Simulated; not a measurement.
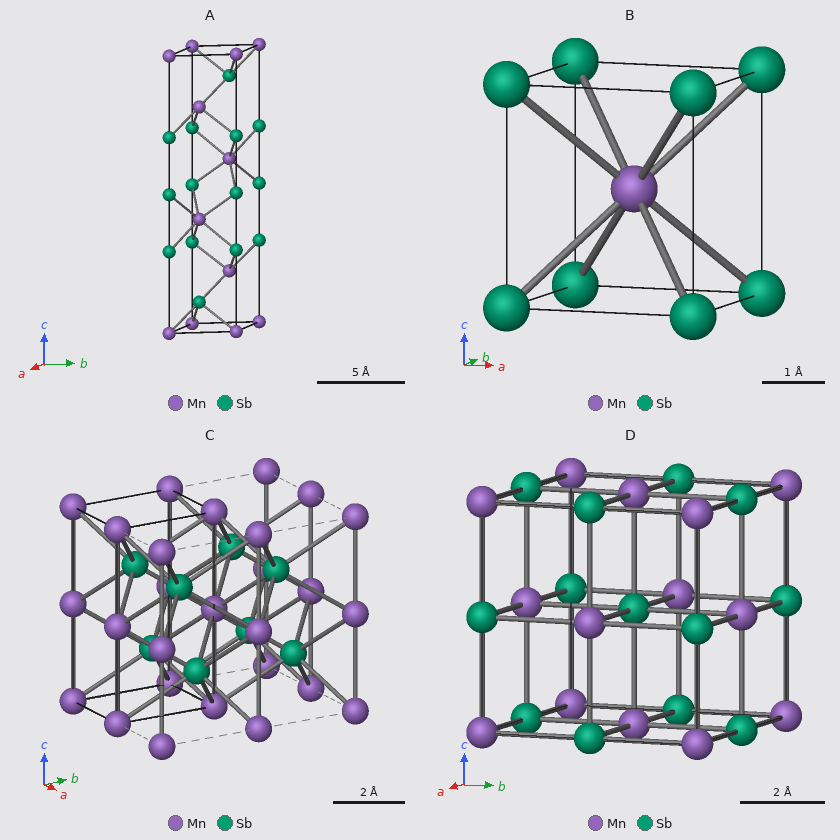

Four structures of MnSb, each relaxed to rest (conventional cells in solid outline, small ones repeated, each panel with its own scale). Method: DFT PBE, scalar-relativistic, plane waves, PAW, with collinear spins.

Question: Give the type and space group of each panel.

Answer: A: 10 atoms a cell on a primitive hexagonal lattice, P-3m1; B: 2 atoms a cell on a primitive tetragonal lattice, P4/mmm; C: nickel arsenide (NiAs) type, P6_3/mmc; D: rock salt (NaCl type), Fm-3m.

Question: Rank them by energy, lowest first.

Answer: C, then D (+166 meV/atom), A (+221 meV/atom) and B (+325 meV/atom), energies at zero smearing.

Question: Collect the results in a table.

Answer:
| panel | structure | E − E(lowest) (meV/atom) | volume (Å³/atom) | gap (eV) |
| --- | --- | --- | --- | --- |
| C | P6_3/mmc | 0 | 20.4 | metal |
| D | Fm-3m | 166 | 21.7 | metal |
| A | P-3m1 | 221 | 22.0 | metal |
| B | P4/mmm | 325 | 19.3 | metal |

Some of these may be structure types tried for this composition rather than known phases, and the most stable form need not be among them. Gaps are taken on the k-mesh, the band path or extra points of each run.

Timing: 4 timed runs behind this (PBE cell relaxation; inputs of 2 to 10 atoms) took 85 s to 4.9 min of wall time each, on 1 to 2 threads of various Arm Neoverse and Intel Xeon processors. The hosts were shared with other jobs. The program was a development build.
